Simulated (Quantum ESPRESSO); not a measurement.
# PbO2 (Fm-3m) in Quantum ESPRESSO: equation of state

Aim: energy against volume of PbO2 in PBE, for its equilibrium volume and stiffness.

Everything below comes from runs of Quantum ESPRESSO 7.5. Logs are shortened: lines on timing, memory, paths and dates and some standing lists are left out, and cuts for length are marked.

## 1. The structure

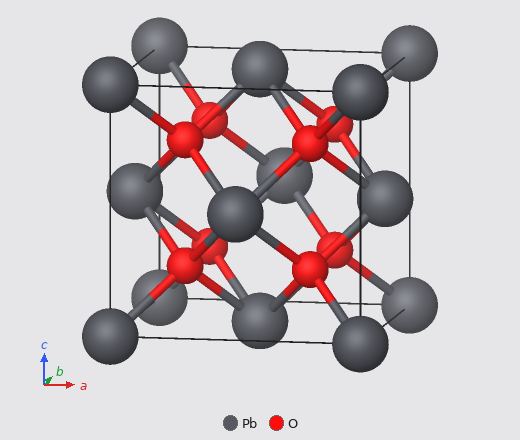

The structure, seen slightly off an axis (lead dark grey, oxygen red).

The cell comes from a database or a generator and needn't be the stable form of this composition.

## 2. Single point, PBE, 12.36 Å³/atom

pw.in reads:

```
&CONTROL
  calculation = 'scf'
  prefix = 'pwscf'
  outdir = './tmp'
  pseudo_dir = './pseudo'
  tprnfor = .true.
  tstress = .true.
  disk_io = 'nowf'
/
&SYSTEM
  ibrav = 0
  nat = 3
  ntyp = 2
  ecutwfc = 55
  ecutrho = 440
  nbnd = 20
  occupations = 'smearing'
  smearing = 'fd'
  degauss = 0.00367493
/
&ELECTRONS
  conv_thr = 6d-10
  electron_maxstep = 120
  mixing_beta = 0.5
/
ATOMIC_SPECIES
Pb   207.2000 Pb.pbe-dn-kjpaw_psl.0.2.2.UPF
O     15.9990 O.pbe-n-kjpaw_psl.0.1.UPF
CELL_PARAMETERS angstrom
   0.0000000000    2.6468338291    2.6468338291
   2.6468338291    0.0000000000    2.6468338291
   2.6468338291    2.6468338291    0.0000000000
ATOMIC_POSITIONS crystal
Pb     0.0000000000    0.0000000000    0.0000000000
O      0.7500000000    0.7500000000    0.7500000000
O      0.2500000000    0.2500000000    0.2500000000
K_POINTS automatic
9 9 9 0 0 0
```

Potentials or basis: SSSP 1.3 efficiency PBE.

Launch:

```sh
OMP_NUM_THREADS=1 pw.x -in pw.in > pw.out
```

pw.out:

```text
This program is part of the open-source Quantum ESPRESSO suite
     for quantum simulation of materials; please cite
         "P. Giannozzi et al., J. Phys.:Condens. Matter 21 395502 (2009);
         "P. Giannozzi et al., J. Phys.:Condens. Matter 29 465901 (2017);
         "P. Giannozzi et al., J. Chem. Phys. 152 154105 (2020);
     in publications or presentations arising from this work. More details at

     file Pb.pbe-dn-kjpaw_psl.0.2.2.UPF: wavefunction(s)  6S renormalized
     file O.pbe-n-kjpaw_psl.0.1.UPF: wavefunction(s)  2P renormalized
     Message from routine setup:
     using ibrav=0 with symmetry is DISCOURAGED, use correct ibrav instead

     Subspace diagonalization in iterative solution of the eigenvalue problem:
     a serial algorithm will be used

     G-vector sticks info
     --------------------
     sticks:   dense  smooth     PW     G-vecs:    dense   smooth      PW
     Sum        1519     757    241                39189    13803    2397

     Using Slab Decomposition

     bravais-lattice index     =            0
     lattice parameter (alat)  =       7.0736  a.u.
     unit-cell volume          =     250.2688 (a.u.)^3
     number of atoms/cell      =            3
     number of atomic types    =            2
     number of electrons       =        26.00
     number of Kohn-Sham states=           20
     kinetic-energy cutoff     =      55.0000  Ry
     charge density cutoff     =     440.0000  Ry
     scf convergence threshold =      6.0E-10
     mixing beta               =       0.5000
     number of iterations used =            8  plain     mixing
     Exchange-correlation= SLA  PW   PBX  PBC
                           (   1   4   3   4   0   0   0)

     celldm(1)=   7.073601  celldm(2)=   0.000000  celldm(3)=   0.000000
     celldm(4)=   0.000000  celldm(5)=   0.000000  celldm(6)=   0.000000

     crystal axes: (cart. coord. in units of alat)
               a(1) = (   0.000000   0.707107   0.707107 )
               a(2) = (   0.707107   0.000000   0.707107 )
               a(3) = (   0.707107   0.707107   0.000000 )

     reciprocal axes: (cart. coord. in units 2 pi/alat)
               b(1) = ( -0.707107  0.707107  0.707107 )
               b(2) = (  0.707107 -0.707107  0.707107 )
               b(3) = (  0.707107  0.707107 -0.707107 )

     PseudoPot. # 1 for Pb read from file:
     Pb.pbe-dn-kjpaw_psl.0.2.2.UPF
     Pseudo is Projector augmented-wave + core cor, Zval = 14.0
     Generated using "atomic" code by A. Dal Corso  v.5.0.99 svn rev. 10869
     Shape of augmentation charge: PSQ
     Using radial grid of 1281 points,  6 beta functions with:
                l(1) =   0
                l(2) =   0
                l(3) =   1
                l(4) =   1
                l(5) =   2
                l(6) =   2
     Q(r) pseudized with 0 coefficients

     PseudoPot. # 2 for O  read from file:
     O.pbe-n-kjpaw_psl.0.1.UPF
     Pseudo is Projector augmented-wave + core cor, Zval =  6.0
     Generated using "atomic" code by A. Dal Corso  v.5.0.99 svn rev. 10869
     Shape of augmentation charge: BESSEL
     Using radial grid of 1095 points,  4 beta functions with:
                l(1) =   0
                l(2) =   0
                l(3) =   1
                l(4) =   1
     Q(r) pseudized with 0 coefficients

     atomic species   valence    mass     pseudopotential
     Pb               14.00   207.20000     Pb( 1.00)
     O                 6.00    15.99900     O ( 1.00)

     48 Sym. Ops., with inversion, found

   Cartesian axes

     site n.     atom                  positions (alat units)
         1        Pb     tau(   1) = (   0.0000000   0.0000000   0.0000000  )
         2        O      tau(   2) = (   1.0606602   1.0606602   1.0606602  )
         3        O      tau(   3) = (   0.3535534   0.3535534   0.3535534  )

     number of k points=    35  Fermi-Dirac smearing, width (Ry)=  0.0037
                       cart. coord. in units 2pi/alat
        k(    1) = (   0.0000000   0.0000000   0.0000000), wk =   0.0027435
        k(    2) = (   0.0785674   0.0785674  -0.0785674), wk =   0.0219479
        k(    3) = (   0.1571348   0.1571348  -0.1571348), wk =   0.0219479
        k(    4) = (   0.2357023   0.2357023  -0.2357023), wk =   0.0219479
        k(    5) = (   0.3142697   0.3142697  -0.3142697), wk =   0.0219479
        k(    6) = (   0.1571348   0.0000000   0.0000000), wk =   0.0164609
[... 27 lines left out ...]
        k(   34) = (  -0.0000000  -0.4714045   0.6285394), wk =   0.0658436
        k(   35) = (  -0.0785674  -0.3928371   0.7071068), wk =   0.0658436

     Dense  grid:    39189 G-vectors     FFT dimensions: (  48,  48,  48)

     Smooth grid:    13803 G-vectors     FFT dimensions: (  36,  36,  36)

     Initial potential from superposition of free atoms

     starting charge      25.9976, renormalised to      26.0000
     Starting wfcs are   17 randomized atomic wfcs +    3 random wfcs
     Checking if some PAW data can be deallocated...

     Self-consistent Calculation

     iteration #  1     ecut=    55.00 Ry     beta= 0.50
     Davidson diagonalization with overlap
     ethr =  1.00E-02,  avg # of iterations =  7.0

     total energy              =    -953.40867010 Ry
     estimated scf accuracy    <       0.78552664 Ry

     iteration #  2     ecut=    55.00 Ry     beta= 0.50
     Davidson diagonalization with overlap
     ethr =  3.02E-03,  avg # of iterations =  2.2
[... 4 lines left out ...]
     iteration #  3     ecut=    55.00 Ry     beta= 0.50
     Davidson diagonalization with overlap
     ethr =  7.61E-04,  avg # of iterations =  4.6

     total energy              =    -953.73035264 Ry
     estimated scf accuracy    <       0.00789332 Ry

     iteration #  4     ecut=    55.00 Ry     beta= 0.50
     Davidson diagonalization with overlap
     c_bands:  1 eigenvalues not converged
     ethr =  3.04E-05,  avg # of iterations =  8.4

     total energy              =    -953.74050212 Ry
     estimated scf accuracy    <       0.00105672 Ry

     iteration #  5     ecut=    55.00 Ry     beta= 0.50
     Davidson diagonalization with overlap
     c_bands:  1 eigenvalues not converged
     ethr =  4.06E-06,  avg # of iterations =  6.6

     total energy              =    -953.74088291 Ry
     estimated scf accuracy    <       0.00039788 Ry

     iteration #  6     ecut=    55.00 Ry     beta= 0.50
     Davidson diagonalization with overlap
     ethr =  1.53E-06,  avg # of iterations =  2.6

     total energy              =    -953.74095687 Ry
     estimated scf accuracy    <       0.00000593 Ry
[... 54 lines left out ...]
     total energy              =    -953.74096961 Ry
     estimated scf accuracy    <       0.00000002 Ry

     iteration # 15     ecut=    55.00 Ry     beta= 0.50
     Davidson diagonalization with overlap
     ethr =  6.69E-11,  avg # of iterations =  2.0

     End of self-consistent calculation

          k = 0.0000 0.0000 0.0000 (  1759 PWs)   bands (ev):

    -8.0365  -4.8207  -4.8207  -4.8207  -4.8139  -4.5179  -4.5179   8.7124
     8.9104   8.9104   8.9104   9.6772   9.6772   9.6772  18.1666  18.1666
    18.1666  23.0709  26.9057  26.9057

          k = 0.0786 0.0786-0.0786 (  1738 PWs)   bands (ev):

    -7.9265  -5.4913  -4.8023  -4.8023  -4.5193  -4.5193  -4.1242   7.4685
     8.7186   8.7862   8.7862   9.6619   9.6619  10.9185  17.9104  18.4450
    18.4450  24.0666  26.8253  26.8253
[... 91 lines left out ...]
          k =-0.0786-0.3928 0.3928 (  1734 PWs)   bands (ev):

    -7.0659  -6.6077  -4.6410  -4.5822  -4.5141  -4.0347  -3.3539   3.5331
     7.1066   7.5661   8.3328   9.8480  10.5000  13.6476  18.8468  20.4138
    21.0903  23.1102  26.4765  29.7274

          k = 0.0000-0.3143 0.3143 (  1724 PWs)   bands (ev):

    -7.1901  -6.5400  -4.6790  -4.5901  -4.5424  -4.3180  -3.2615   4.2447
     7.5332   8.0088   8.1496   9.5502  10.4785  13.2674  18.1616  20.2228
    20.4297  24.2715  26.3105  29.2886

          k = 0.4714 0.0000 0.0000 (  1728 PWs)   bands (ev):

    -6.9342  -6.7872  -4.6287  -4.5884  -4.5884  -4.4586  -2.7970   3.6599
     6.6758   6.6758  10.2029  10.6100  10.6100  12.7489  16.7121  21.4023
    21.4023  22.5461  27.5307  29.6177
[... 19 lines left out ...]
          k = 0.6285 0.0000 0.0000 (  1720 PWs)   bands (ev):

    -7.0465  -6.5108  -4.6735  -4.5136  -4.5136  -4.4411  -2.5289   2.6559
     6.2040   6.2040  10.6567  10.8113  10.8113  12.9222  17.3973  20.8750
    22.2956  22.2956  27.8038  28.5178

          k = 0.0000-0.6285 0.6285 (  1714 PWs)   bands (ev):

    -7.0560  -6.5068  -4.6690  -4.5114  -4.4484  -4.3694  -2.6273   2.5375
     6.2107   6.2422  10.4952  10.7573  10.7661  13.0782  17.9310  20.5049
    22.1714  22.3711  28.0408  28.6349

          k = 0.3143 0.1571 0.0000 (  1728 PWs)   bands (ev):

    -7.3969  -6.3614  -4.7032  -4.6560  -4.5512  -4.4711  -3.2866   5.0203
     7.5246   7.6850   9.4027   9.5041  10.3424  12.6295  17.2760  19.8894
    20.1516  24.6336  26.9413  28.4311
[... 25 lines left out ...]
          k =-0.0786-0.3928 0.5500 (  1722 PWs)   bands (ev):

    -6.9624  -6.7070  -4.6028  -4.5733  -4.4904  -3.7339  -3.4356   2.9405
     6.2832   7.7029   8.5727  10.3577  10.6793  13.6470  19.3089  20.1228
    21.4731  22.2537  27.1085  29.4139

          k = 0.0000-0.3143 0.4714 (  1734 PWs)   bands (ev):

    -6.9561  -6.7412  -4.5977  -4.5950  -4.5156  -4.0060  -3.2866   3.3245
     6.5713   7.9994   8.2748  10.0954  10.6626  13.5502  18.6705  20.5217
    21.2841  22.6219  26.8074  29.5599

          k =-0.0786-0.5500 0.7071 (  1717 PWs)   bands (ev):

    -7.0009  -6.6109  -4.6541  -4.5143  -4.4614  -4.2776  -2.7685   2.6691
     6.0783   6.6702  10.0822  10.5831  10.8827  13.1943  18.0394  20.7717
    21.7038  22.3856  28.0293  28.9362
[... 7 lines left out ...]
          k =-0.0786-0.3928 0.7071 (  1723 PWs)   bands (ev):

    -6.8689  -6.8052  -4.6149  -4.5160  -4.4954  -3.7222  -3.3338   2.6702
     5.9264   7.8744   8.5767  10.5229  10.9357  13.5711  19.3458  20.4141
    20.6824  22.4974  27.5101  29.0528

     the Fermi energy is    10.9895 ev

!    total energy              =    -953.74096962 Ry
     total all-electron energy =    -42064.963220 Ry
     estimated scf accuracy    <          4.3E-11 Ry
     smearing contrib. (-TS)   =      -0.00043131 Ry
     internal energy E=F+TS    =    -953.74053831 Ry

     The total energy is F=E-TS. E is the sum of the following terms:
     one-electron contribution =     -26.47377886 Ry
     hartree contribution      =      37.31080136 Ry
     xc contribution           =     -59.41973927 Ry
     ewald contribution        =    -157.60897233 Ry
     one-center paw contrib.   =    -747.54884921 Ry

     convergence has been achieved in  15 iterations

     Forces acting on atoms (cartesian axes, Ry/au):

     atom    1 type  1   force =    -0.00000000    0.00000000   -0.00000000
     atom    2 type  2   force =     0.00000000   -0.00000000   -0.00000000
     atom    3 type  2   force =     0.00000000    0.00000000    0.00000000

     Total force =     0.000000     Total SCF correction =     0.000000

     Computing stress (Cartesian axis) and pressure

          total   stress  (Ry/bohr**3)                   (kbar)     P=      111.95
   0.00076104   0.00000000   0.00000000          111.95        0.00        0.00
   0.00000000   0.00076104   0.00000000            0.00      111.95        0.00
   0.00000000   0.00000000   0.00076104            0.00        0.00      111.95

=------------------------------------------------------------------------------=
   JOB DONE.
=------------------------------------------------------------------------------=
```

It took 33 s on 1 thread of Intel Xeon Platinum 8559C (Emerald Rapids), shared host; peak memory 0.22 GiB.

Results:

```yaml
Free_energy: -12976.3070 eV
Pressure: 11.2 GPa
Band_gap_on_the_k_mesh: none (metal or under the smearing width)
```

## 3. Single point, PBE, 12.63 Å³/atom

pw.in: that of step 2 with these lines changed.

```diff
@@ -29,5 +29,5 @@
 CELL_PARAMETERS angstrom
-   0.0000000000    2.6468338291    2.6468338291
-   2.6468338291    0.0000000000    2.6468338291
-   2.6468338291    2.6468338291    0.0000000000
+   0.0000000000    2.6654741181    2.6654741181
+   2.6654741181    0.0000000000    2.6654741181
+   2.6654741181    2.6654741181    0.0000000000
 ATOMIC_POSITIONS crystal
```

Potentials or basis: SSSP 1.3 efficiency PBE.

Launch:

```sh
OMP_NUM_THREADS=1 pw.x -in pw.in > pw.out
```

Run time: 33 s. Hardware: 1 thread of Intel Xeon Platinum 8559C (Emerald Rapids), shared host; peak memory 0.22 GiB.

The run converged. Its results:

| Quantity | Value |
| --- | --- |
| Free energy | -12976.3545 eV |
| Pressure | 7.5 GPa |
| Band gap on the k mesh | none (metal or under the smearing width) |

## 4. Single point, PBE, 12.89 Å³/atom

pw.in: that of step 3 with these lines changed.

```diff
@@ -29,5 +29,5 @@
 CELL_PARAMETERS angstrom
-   0.0000000000    2.6654741181    2.6654741181
-   2.6654741181    0.0000000000    2.6654741181
-   2.6654741181    2.6654741181    0.0000000000
+   0.0000000000    2.6838572791    2.6838572791
+   2.6838572791    0.0000000000    2.6838572791
+   2.6838572791    2.6838572791    0.0000000000
 ATOMIC_POSITIONS crystal
```

Launch:

```sh
OMP_NUM_THREADS=1 pw.x -in pw.in > pw.out
```

It took 32 s on 1 thread of Intel Xeon Platinum 8559C (Emerald Rapids), shared host; peak memory 0.22 GiB.

It converged, with:

| Property | Result |
| --- | --- |
| Free energy | -12976.3846 eV |
| Pressure | 4.1 GPa |
| Band gap on the k mesh | none (metal or under the smearing width) |

(Part 1 of 2 ends here.)
